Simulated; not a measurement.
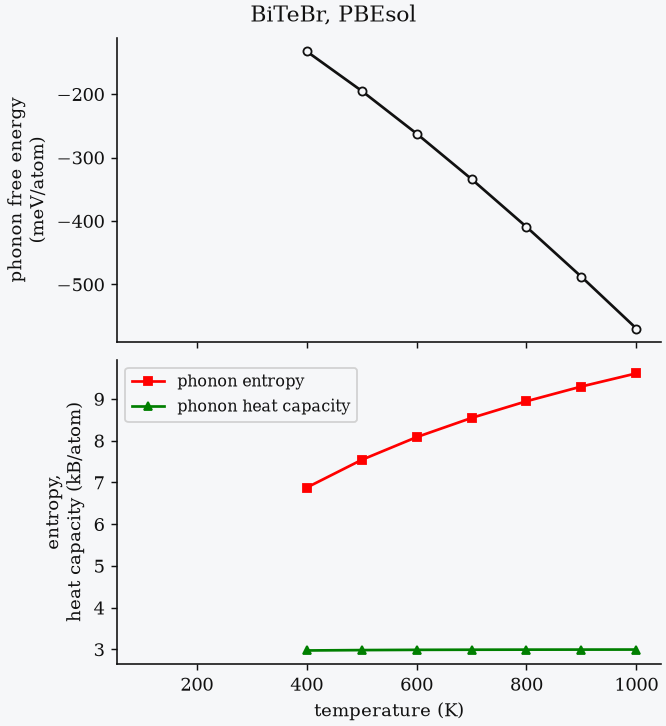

The figure shows the phonon free energy, phonon entropy and phonon heat capacity against temperature for BiTeBr, space group P3m1 (No. 156).

Cell as given: a = 4.262 Å, b = 4.262 Å, c = 6.569 Å, α = 90.00°, β = 90.00°, γ = 120.00°; 3 atoms.

How it was computed, with an electronic-structure code: plane-wave density functional theory, PAW datasets, Gaussian smearing 0.05 eV: harmonic lattice thermodynamics at fixed volume from displacements in the supercell given; kB is Boltzmann's constant. Level: PBEsol, no spin polarisation.

PAW set soft_2; wave cutoff 420 eV; k mesh of unit cell 6×6×4; supercell (2, 2, 1).

The points at temperature 100 K, 200 K and 300 K are left out of the plot. What values does the calculation give there?

```json
{"temperature (K)": "100", "phonon free energy (meV/atom)": "4", "phonon entropy (kB/atom)": "2.909", "phonon heat capacity (kB/atom)": "2.614"}
{"temperature (K)": "200", "phonon free energy (meV/atom)": "-30", "phonon entropy (kB/atom)": "4.837", "phonon heat capacity (kB/atom)": "2.894"}
{"temperature (K)": "300", "phonon free energy (meV/atom)": "-77", "phonon entropy (kB/atom)": "6.023", "phonon heat capacity (kB/atom)": "2.952"}
```

Time and hardware: the PBEsol phonon run behind this took 2.1 min of wall time on 4 threads of Arm Neoverse N1, with a peak memory of 1.4 GiB. Command: `dft run input.yaml --threads 4 --pin off --max-ram 7168MiB --backend cpu --events-out ev --progress --plain --runs-dir out`. The host was shared with other jobs. The program was a development build.
